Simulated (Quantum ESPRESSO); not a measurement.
Al: single-point calculation

- system: Al (Fm-3m, 1 atom in the cell)
- method: Kohn-Sham DFT of a periodic cell, PBE, SSSP 1.3 efficiency PBE, no spin polarisation (Quantum ESPRESSO 7.5)

The structure derives from an entry of the Crystallography Open Database. The volume is scaled by 0.94.

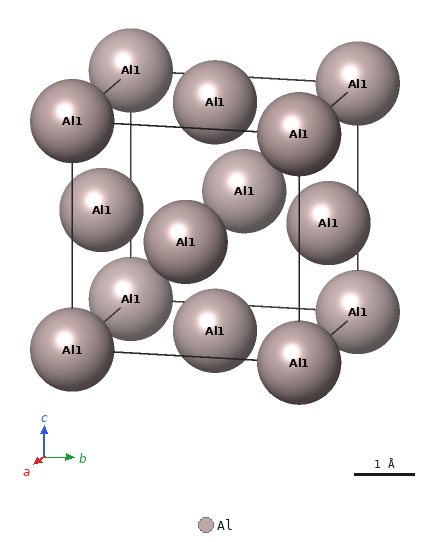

Fig. 1: The structure (spheres-only view of the cell 4 times as large as that of the calculation, set on its symmetry axes, seen slightly off an axis; atoms are numbered from 1 in the order of the input).

### Input file
```
&CONTROL
  calculation = 'scf'
  prefix = 'pwscf'
  outdir = './tmp'
  pseudo_dir = './pseudo'
  tprnfor = .true.
  tstress = .true.
  disk_io = 'nowf'
/
&SYSTEM
  ibrav = 0
  nat = 1
  ntyp = 1
  ecutwfc = 55
  ecutrho = 440
  nbnd = 6
  occupations = 'smearing'
  smearing = 'fd'
  degauss = 0.00367493
/
&ELECTRONS
  conv_thr = 2d-10
  electron_maxstep = 120
  mixing_beta = 0.5
/
ATOMIC_SPECIES
Al    26.9815 Al.pbe-n-kjpaw_psl.1.0.0.UPF
CELL_PARAMETERS angstrom
   0.0000000000    1.9834708509    1.9834708509
   1.9834708509    0.0000000000    1.9834708509
   1.9834708509    1.9834708509    0.0000000000
ATOMIC_POSITIONS crystal
Al     0.0000000000    0.0000000000    0.0000000000
K_POINTS automatic
11 11 11 0 0 0
```

Run as:
```bash
OMP_NUM_THREADS=1 pw.x -in pw.in > pw.out
```

### Log
```
This program is part of the open-source Quantum ESPRESSO suite
     for quantum simulation of materials; please cite
         "P. Giannozzi et al., J. Phys.:Condens. Matter 21 395502 (2009);
         "P. Giannozzi et al., J. Phys.:Condens. Matter 29 465901 (2017);
         "P. Giannozzi et al., J. Chem. Phys. 152 154105 (2020);
          URL
     in publications or presentations arising from this work. More details at

     file Al.pbe-n-kjpaw_psl.1.0.0.UPF: wavefunction(s)  3S 3P renormalized
     Message from routine setup:
     using ibrav=0 with symmetry is DISCOURAGED, use correct ibrav instead

     Subspace diagonalization in iterative solution of the eigenvalue problem:
     a serial algorithm will be used

     G-vector sticks info
     --------------------
     sticks:   dense  smooth     PW     G-vecs:    dense   smooth      PW
     Sum         847     433    139                16361     5817    1067

     Using Slab Decomposition

     bravais-lattice index     =            0
     lattice parameter (alat)  =       5.3008  a.u.
     unit-cell volume          =     105.3184 (a.u.)^3
     number of atoms/cell      =            1
     number of atomic types    =            1
     number of electrons       =         3.00
     number of Kohn-Sham states=            6
     kinetic-energy cutoff     =      55.0000  Ry
     charge density cutoff     =     440.0000  Ry
     scf convergence threshold =      2.0E-10
     mixing beta               =       0.5000
     number of iterations used =            8  plain     mixing
     Exchange-correlation= SLA  PW   PBX  PBC
                           (   1   4   3   4   0   0   0)

     celldm(1)=   5.300779  celldm(2)=   0.000000  celldm(3)=   0.000000
     celldm(4)=   0.000000  celldm(5)=   0.000000  celldm(6)=   0.000000

     crystal axes: (cart. coord. in units of alat)
               a(1) = (   0.000000   0.707107   0.707107 )
               a(2) = (   0.707107   0.000000   0.707107 )
               a(3) = (   0.707107   0.707107   0.000000 )

     reciprocal axes: (cart. coord. in units 2 pi/alat)
               b(1) = ( -0.707107  0.707107  0.707107 )
               b(2) = (  0.707107 -0.707107  0.707107 )
               b(3) = (  0.707107  0.707107 -0.707107 )

     PseudoPot. # 1 for Al read from file:
     Al.pbe-n-kjpaw_psl.1.0.0.UPF
     Pseudo is Projector augmented-wave + core cor, Zval =  3.0
     Generated using "atomic" code by A. Dal Corso  v.5.1
     Shape of augmentation charge: PSQ
     Using radial grid of 1135 points,  6 beta functions with:
                l(1) =   0
                l(2) =   0
                l(3) =   1
                l(4) =   1
                l(5) =   2
                l(6) =   2
     Q(r) pseudized with 0 coefficients

     atomic species   valence    mass     pseudopotential
     Al                3.00    26.98150     Al( 1.00)

     48 Sym. Ops., with inversion, found

   Cartesian axes

     site n.     atom                  positions (alat units)
         1        Al     tau(   1) = (   0.0000000   0.0000000   0.0000000  )

     number of k points=    56  Fermi-Dirac smearing, width (Ry)=  0.0037
                       cart. coord. in units 2pi/alat
        k(    1) = (   0.0000000   0.0000000   0.0000000), wk =   0.0015026
        k(    2) = (   0.0642824   0.0642824  -0.0642824), wk =   0.0120210
        k(    3) = (   0.1285649   0.1285649  -0.1285649), wk =   0.0120210
        k(    4) = (   0.1928473   0.1928473  -0.1928473), wk =   0.0120210
        k(    5) = (   0.2571297   0.2571297  -0.2571297), wk =   0.0120210
        k(    6) = (   0.3214122   0.3214122  -0.3214122), wk =   0.0120210
        k(    7) = (   0.1285649   0.0000000   0.0000000), wk =   0.0090158
        k(    8) = (   0.1928473   0.0642824  -0.0642824), wk =   0.0360631
        k(    9) = (   0.2571297   0.1285649  -0.1285649), wk =   0.0360631
        k(   10) = (   0.3214122   0.1928473  -0.1928473), wk =   0.0360631
        k(   11) = (   0.3856946   0.2571297  -0.2571297), wk =   0.0360631
        k(   12) = (  -0.2571297  -0.3856946   0.3856946), wk =   0.0360631
        k(   13) = (  -0.1928473  -0.3214122   0.3214122), wk =   0.0360631
        k(   14) = (  -0.1285649  -0.2571297   0.2571297), wk =   0.0360631
        k(   15) = (  -0.0642824  -0.1928473   0.1928473), wk =   0.0360631
        k(   16) = (  -0.0000000  -0.1285649   0.1285649), wk =   0.0180316
        k(   17) = (   0.2571297   0.0000000   0.0000000), wk =   0.0090158
        k(   18) = (   0.3214122   0.0642824  -0.0642824), wk =   0.0360631
        k(   19) = (   0.3856946   0.1285649  -0.1285649), wk =   0.0360631
        k(   20) = (   0.4499770   0.1928473  -0.1928473), wk =   0.0360631
        k(   21) = (  -0.1928473  -0.4499770   0.4499770), wk =   0.0360631
        k(   22) = (  -0.1285649  -0.3856946   0.3856946), wk =   0.0360631
        k(   23) = (  -0.0642824  -0.3214122   0.3214122), wk =   0.0360631
        k(   24) = (   0.0000000  -0.2571297   0.2571297), wk =   0.0180316
        k(   25) = (   0.3856946   0.0000000   0.0000000), wk =   0.0090158
        k(   26) = (   0.4499770   0.0642824  -0.0642824), wk =   0.0360631
        k(   27) = (   0.5142595   0.1285649  -0.1285649), wk =   0.0360631
        k(   28) = (  -0.1285649  -0.5142595   0.5142595), wk =   0.0360631
        k(   29) = (  -0.0642824  -0.4499770   0.4499770), wk =   0.0360631
        k(   30) = (   0.0000000  -0.3856946   0.3856946), wk =   0.0180316
        k(   31) = (   0.5142595   0.0000000   0.0000000), wk =   0.0090158
        k(   32) = (   0.5785419   0.0642824  -0.0642824), wk =   0.0360631
        k(   33) = (  -0.0642824  -0.5785419   0.5785419), wk =   0.0360631
        k(   34) = (   0.0000000  -0.5142595   0.5142595), wk =   0.0180316
        k(   35) = (   0.6428243   0.0000000   0.0000000), wk =   0.0090158
        k(   36) = (  -0.0000000  -0.6428243   0.6428243), wk =   0.0180316
        k(   37) = (   0.2571297   0.1285649   0.0000000), wk =   0.0360631
        k(   38) = (   0.3214122   0.1928473  -0.0642824), wk =   0.0721262
        k(   39) = (   0.3856946   0.2571297  -0.1285649), wk =   0.0721262
        k(   40) = (  -0.2571297  -0.3856946   0.5142595), wk =   0.0721262
        k(   41) = (   0.3856946   0.1285649   0.0000000), wk =   0.0360631
        k(   42) = (   0.4499770   0.1928473  -0.0642824), wk =   0.0721262
        k(   43) = (  -0.1928473  -0.4499770   0.5785419), wk =   0.0721262
        k(   44) = (  -0.1285649  -0.3856946   0.5142595), wk =   0.0721262
        k(   45) = (  -0.0642824  -0.3214122   0.4499770), wk =   0.0721262
        k(   46) = (   0.0000000  -0.2571297   0.3856946), wk =   0.0360631
        k(   47) = (   0.5142595   0.1285649   0.0000000), wk =   0.0360631
        k(   48) = (  -0.1285649  -0.5142595   0.6428243), wk =   0.0721262
        k(   49) = (  -0.0642824  -0.4499770   0.5785419), wk =   0.0721262
        k(   50) = (   0.0000000  -0.3856946   0.5142595), wk =   0.0360631
        k(   51) = (  -0.0642824  -0.5785419   0.7071068), wk =   0.0360631
        k(   52) = (   0.0000000  -0.5142595   0.6428243), wk =   0.0360631
        k(   53) = (  -0.1928473  -0.4499770   0.7071068), wk =   0.0360631
        k(   54) = (  -0.1285649  -0.3856946   0.6428243), wk =   0.0721262
        k(   55) = (  -0.0642824  -0.4499770   0.7071068), wk =   0.0360631
        k(   56) = (   0.0000000  -0.3856946   0.6428243), wk =   0.0360631

     Dense  grid:    16361 G-vectors     FFT dimensions: (  36,  36,  36)

     Smooth grid:     5817 G-vectors     FFT dimensions: (  25,  25,  25)

     Initial potential from superposition of free atoms

     starting charge       2.9977, renormalised to       3.0000
     Starting wfcs are    4 randomized atomic wfcs +    2 random wfcs
     Checking if some PAW data can be deallocated...

     Self-consistent Calculation

     iteration #  1     ecut=    55.00 Ry     beta= 0.50
     Davidson diagonalization with overlap
     ethr =  1.00E-02,  avg # of iterations =  6.0

     Threshold (ethr) on eigenvalues was too large:
     Diagonalizing with lowered threshold

     Davidson diagonalization with overlap
     ethr =  1.80E-04,  avg # of iterations =  3.4

     total energy              =     -39.50278894 Ry
     estimated scf accuracy    <       0.00532586 Ry

     iteration #  2     ecut=    55.00 Ry     beta= 0.50
     Davidson diagonalization with overlap
     ethr =  1.78E-04,  avg # of iterations =  1.0

     total energy              =     -39.50251264 Ry
     estimated scf accuracy    <       0.00123463 Ry

     iteration #  3     ecut=    55.00 Ry     beta= 0.50
     Davidson diagonalization with overlap
     ethr =  4.12E-05,  avg # of iterations =  1.4

     total energy              =     -39.50252921 Ry
     estimated scf accuracy    <       0.00000143 Ry

     iteration #  4     ecut=    55.00 Ry     beta= 0.50
     Davidson diagonalization with overlap
     ethr =  4.76E-08,  avg # of iterations =  4.8

     total energy              =     -39.50253001 Ry
     estimated scf accuracy    <       0.00000001 Ry

     iteration #  5     ecut=    55.00 Ry     beta= 0.50
     Davidson diagonalization with overlap
     ethr =  4.78E-10,  avg # of iterations =  1.8

     End of self-consistent calculation

          k = 0.0000 0.0000 0.0000 (   725 PWs)   bands (ev):

    -3.0364  21.4165  21.4165  23.3483  23.3483  23.3483

          k = 0.0643 0.0643-0.0643 (   728 PWs)   bands (ev):

    -2.8033  18.5011  20.8523  20.8523  23.8943  24.2739

          k = 0.1286 0.1286-0.1286 (   718 PWs)   bands (ev):

    -2.1064  14.7361  20.1435  20.1435  23.6074  25.0427

          k = 0.1928 0.1928-0.1928 (   727 PWs)   bands (ev):

    -0.9529  11.1906  19.7378  19.7378  23.3637  23.3717

          k = 0.2571 0.2571-0.2571 (   742 PWs)   bands (ev):

     0.6454   7.9768  19.6946  19.6946  21.8970  21.8970

          k = 0.3214 0.3214-0.3214 (   724 PWs)   bands (ev):

     2.6683   5.1422  20.0154  20.0154  20.8050  20.8050

          k = 0.1286 0.0000 0.0000 (   729 PWs)   bands (ev):

    -2.7257  19.5910  19.5910  19.7429  22.6518  25.3922

          k = 0.1928 0.0643-0.0643 (   722 PWs)   bands (ev):

    -2.1836  16.0960  18.6529  19.9692  22.9972  23.2692

          k = 0.2571 0.1286-0.1286 (   725 PWs)   bands (ev):

    -1.1828  12.5046  18.0877  19.6394  21.0809  25.0625

          k = 0.3214 0.1928-0.1928 (   735 PWs)   bands (ev):

     0.2665   9.1915  17.9064  19.1858  19.7480  24.4457

          k = 0.3857 0.2571-0.2571 (   730 PWs)   bands (ev):

     2.1483   6.2340  18.0340  18.1138  19.8654  23.2311

          k =-0.2571-0.3857 0.3857 (   727 PWs)   bands (ev):

     3.6084   4.5038  17.1651  18.7135  20.4983  22.3792

          k =-0.1928-0.3214 0.3214 (   736 PWs)   bands (ev):

     1.4745   7.1753  16.6933  19.7081  21.5368  21.9016

          k =-0.1286-0.2571 0.2571 (   731 PWs)   bands (ev):

    -0.2656  10.2514  16.6314  21.0933  21.7904  22.9481

          k =-0.0643-0.1928 0.1928 (   728 PWs)   bands (ev):

    -1.5669  13.6421  16.9991  21.9872  22.8339  24.6051

          k =-0.0000-0.1286 0.1286 (   719 PWs)   bands (ev):

    -2.4157  16.9367  18.0937  22.0233  23.7093  24.6345

          k = 0.2571 0.0000 0.0000 (   717 PWs)   bands (ev):

    -1.7978  17.4784  17.5502  17.5502  20.5204  21.2517

          k = 0.3214 0.0643-0.0643 (   721 PWs)   bands (ev):

    -0.9530  14.1359  16.8395  17.9957  18.5130  21.6922

          k = 0.3857 0.1286-0.1286 (   726 PWs)   bands (ev):

     0.3419  10.7930  16.4359  16.5208  18.2310  23.8243

          k = 0.4500 0.1928-0.1928 (   722 PWs)   bands (ev):

     2.0725   7.7442  15.0054  16.5942  18.3846  26.0493

          k =-0.1928-0.4500 0.4500 (   724 PWs)   bands (ev):

     4.1880   5.0939  13.9739  17.0613  18.9293  25.0947

          k =-0.1286-0.3857 0.3857 (   727 PWs)   bands (ev):

     2.7441   6.7921  13.3700  17.9241  19.8845  24.4956

          k =-0.0643-0.3214 0.3214 (   736 PWs)   bands (ev):

     0.8718   9.6658  13.2439  19.1826  21.2304  24.2302

          k = 0.0000-0.2571 0.2571 (   732 PWs)   bands (ev):

    -0.5707  12.4019  14.0347  20.8281  22.9072  23.8333

          k = 0.3857 0.0000 0.0000 (   721 PWs)   bands (ev):

    -0.2660  15.6762  15.8872  15.9901  15.9901  19.8071

          k = 0.4500 0.0643-0.0643 (   724 PWs)   bands (ev):

     0.8703  12.6924  13.8907  15.5360  16.7800  20.4685

          k = 0.5143 0.1286-0.1286 (   724 PWs)   bands (ev):

     2.4421   9.6288  12.2820  15.4754  17.0637  22.8708

          k =-0.1286-0.5143 0.5143 (   721 PWs)   bands (ev):

     4.4189   6.8710  11.0966  15.8084  17.5338  25.8725

          k =-0.0643-0.4500 0.4500 (   720 PWs)   bands (ev):

     4.4359   6.7929  10.3969  16.5363  18.3869  27.4647

          k = 0.0000-0.3857 0.3857 (   724 PWs)   bands (ev):

     2.4470   8.9801  10.6658  17.6612  19.6364  26.8040

          k = 0.5143 0.0000 0.0000 (   717 PWs)   bands (ev):

     1.8444  11.6619  14.4545  14.9482  14.9482  18.7363

          k = 0.5785 0.0643-0.0643 (   726 PWs)   bands (ev):

     3.2470   9.8720  11.8944  14.7543  15.8998  19.6795

          k =-0.0643-0.5785 0.5785 (   721 PWs)   bands (ev):

     5.0249   8.4515   9.2437  14.9536  16.4691  22.3701

          k = 0.0000-0.5143 0.5143 (   724 PWs)   bands (ev):

     6.5011   6.7069   8.3590  15.5468  17.2417  25.6564

          k = 0.6428 0.0000 0.0000 (   732 PWs)   bands (ev):

     4.4453   7.9977  13.8399  14.4278  14.4278  18.1706

          k =-0.0000-0.6428 0.6428 (   724 PWs)   bands (ev):

     5.5745   7.0232  11.5983  14.4941  15.6051  19.4087

          k = 0.2571 0.1286 0.0000 (   717 PWs)   bands (ev):

    -1.4900  14.6815  16.0808  20.8327  20.8357  22.9588

          k = 0.3214 0.1928-0.0643 (   725 PWs)   bands (ev):

    -0.3419  11.6602  15.1363  18.8922  21.1500  24.4600

          k = 0.3857 0.2571-0.1286 (   723 PWs)   bands (ev):

     1.2485   8.5259  15.0003  17.3357  21.2530  23.5817

          k =-0.2571-0.3857 0.5143 (   727 PWs)   bands (ev):

     3.2595   5.7219  15.2719  16.2276  21.6456  22.4536

          k = 0.3857 0.1286 0.0000 (   727 PWs)   bands (ev):

     0.0382  12.9731  14.4242  16.2873  19.2478  21.6578

          k = 0.4500 0.1928-0.0643 (   727 PWs)   bands (ev):

     1.4729  10.2255  13.6333  14.6482  19.8755  23.4810

          k =-0.1928-0.4500 0.5785 (   729 PWs)   bands (ev):

     3.3322   7.3657  13.0192  14.0838  20.2729  25.2845

          k =-0.1286-0.3857 0.5143 (   721 PWs)   bands (ev):

     4.7709   5.6609  12.2084  14.6109  20.9605  24.4992

          k =-0.0643-0.3214 0.4500 (   716 PWs)   bands (ev):

     2.6694   8.2279  11.8167  15.6298  22.0072  23.9228

          k = 0.0000-0.2571 0.3857 (   726 PWs)   bands (ev):

     0.9470  10.6901  12.3602  17.0691  23.1457  23.3625

          k = 0.5143 0.1286 0.0000 (   723 PWs)   bands (ev):

     2.1436  11.8295  11.8730  13.5281  18.1433  20.6705

          k =-0.1286-0.5143 0.6428 (   728 PWs)   bands (ev):

     3.8367   9.3206  10.5102  13.0305  19.0578  22.7704

          k =-0.0643-0.4500 0.5785 (   722 PWs)   bands (ev):

     5.8671   6.7892   9.5204  13.4308  19.7404  25.8009

          k = 0.0000-0.3857 0.5143 (   724 PWs)   bands (ev):

     4.5091   7.8422   9.4882  14.3165  20.7063  26.5518

          k =-0.0643-0.5785 0.7071 (   722 PWs)   bands (ev):

     4.7359   8.2795  11.2568  12.9126  17.5856  20.1492

          k = 0.0000-0.5143 0.6428 (   729 PWs)   bands (ev):

     6.1403   7.5722   9.1585  12.7268  18.7807  22.5232

          k =-0.1928-0.4500 0.7071 (   727 PWs)   bands (ev):

     3.0369   9.5493  11.1271  13.0181  22.1150  23.9302

          k =-0.1286-0.3857 0.6428 (   725 PWs)   bands (ev):

     5.0034   7.3627  10.7810  11.9351  23.1588  24.0735

          k =-0.0643-0.4500 0.7071 (   724 PWs)   bands (ev):

     5.6031   8.9792   9.0426  10.9028  21.5726  23.5583

          k = 0.0000-0.3857 0.6428 (   725 PWs)   bands (ev):

     7.0150   7.2741   8.8079  10.8816  22.9251  25.9668

     the Fermi energy is     8.4922 ev

!    total energy              =     -39.50253001 Ry
     total all-electron energy =      -485.645312 Ry
     estimated scf accuracy    <          9.4E-11 Ry
     smearing contrib. (-TS)   =      -0.00028727 Ry
     internal energy E=F+TS    =     -39.50224275 Ry

     The total energy is F=E-TS. E is the sum of the following terms:
     one-electron contribution =       3.30181075 Ry
     hartree contribution      =       0.00621266 Ry
     xc contribution           =      -2.62118798 Ry
     ewald contribution        =      -5.50445214 Ry
     one-center paw contrib.   =     -34.68462605 Ry

     convergence has been achieved in   5 iterations

     Forces acting on atoms (cartesian axes, Ry/au):

     atom    1 type  1   force =     0.00000000    0.00000000    0.00000000

     Total force =     0.000000     Total SCF correction =     0.000000

     Computing stress (Cartesian axis) and pressure

          total   stress  (Ry/bohr**3)                   (kbar)     P=       50.02
   0.00034006   0.00000000   0.00000000           50.02        0.00        0.00
   0.00000000   0.00034006   0.00000000            0.00       50.02        0.00
   0.00000000   0.00000000   0.00034006            0.00        0.00       50.02

=------------------------------------------------------------------------------=
   JOB DONE.
=------------------------------------------------------------------------------=
```

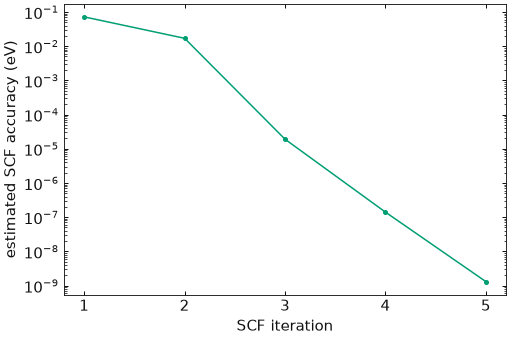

Fig. 2: Convergence of the self-consistent field: estimated SCF accuracy against the iteration. The field takes 5 iterations in all.

### Key numbers

```json
{"quantity": "outcome", "value": "converged"}
{"quantity": "space group (tolerance 0.01 Å)", "value": "Fm-3m (225)"}
{"quantity": "electrons treated", "value": "3"}
{"quantity": "free energy", "value": "−537.4593 eV"}
{"quantity": "Fermi energy", "value": "8.492 eV"}
{"quantity": "gap on the k-point mesh", "value": "none (metallic)"}
{"quantity": "pressure", "value": "5.00 GPa"}
{"quantity": "largest force (length of the vector)", "value": "under 0.001 eV/Å"}
{"quantity": "hardware", "value": "1 thread of Intel Xeon (Granite Rapids), 64 GiB of memory available, shared host"}
{"quantity": "wall time", "value": "4.1 s"}
{"quantity": "peak memory", "value": "0.11 GiB"}
```

### Notes

The cell is under a pressure of 5.0 GPa at this level, so it is not at its volume of zero pressure.
